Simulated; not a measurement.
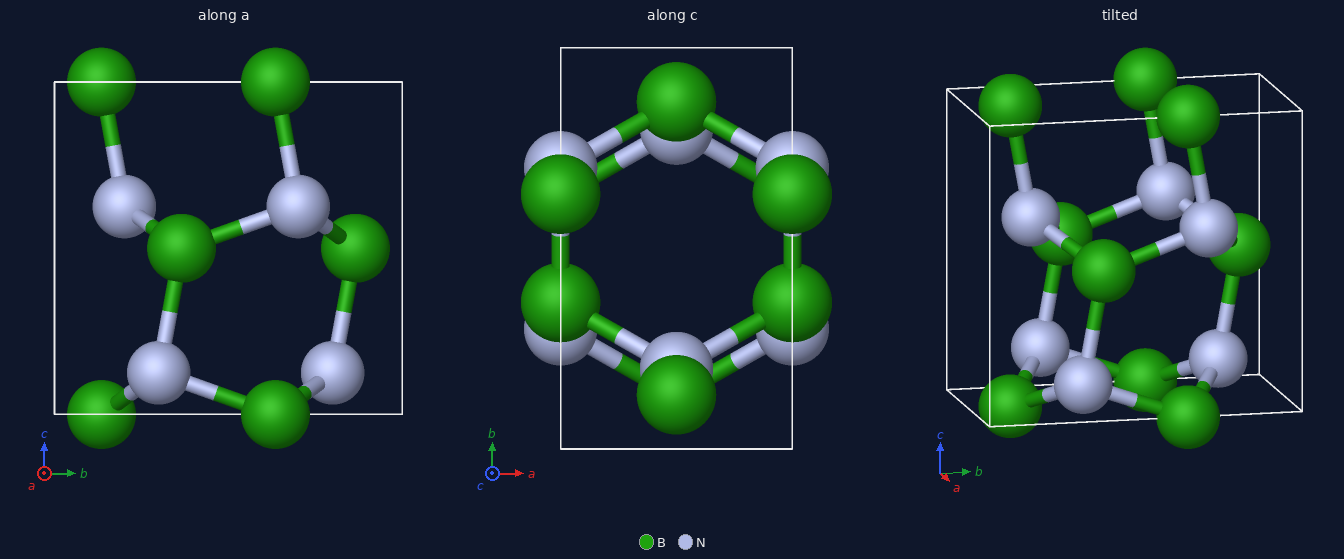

The crystal in a ball-and-stick representation, seen along the a axis, along the c axis and slightly off an axis. The wireframe shows the conventional unit cell. Cell: a = 2.554 Å, b = 4.424 Å, c = 4.227 Å, α = 90.00°, β = 90.00°, γ = 90.00°.

- The stoichiometry is BN.
- The atoms follow space group Cmc2_1 (No. 36); the Bravais lattice is base-centred orthorhombic.
- Atoms per cell: 8 (4 B, 4 N).
- Each B has four N in a distorted tetrahedral arrangement at about 1.6 Å. The N atoms are each bonded to four B in a distorted tetrahedral arrangement at about 1.6 Å.
- The bonds build a three-dimensional framework.

The cell started as a structure listed in the Materials Project. The cell was then strained or its atoms displaced on purpose. An electronic-structure calculation with the program was run on it.

At this level of theory the run's own cell isn't at rest (force components up to 1.6 eV/Å), so its distances can differ from those at equilibrium, the more so the softer the solid.

Run time: the PBE single point behind this (4 atoms in its input) took 3 s (wall time) on 2 threads of Intel Xeon Platinum 8259CL (Skylake/Cascade Lake), with a peak memory of 0.4 GiB. The host was shared, and the program was a development build.
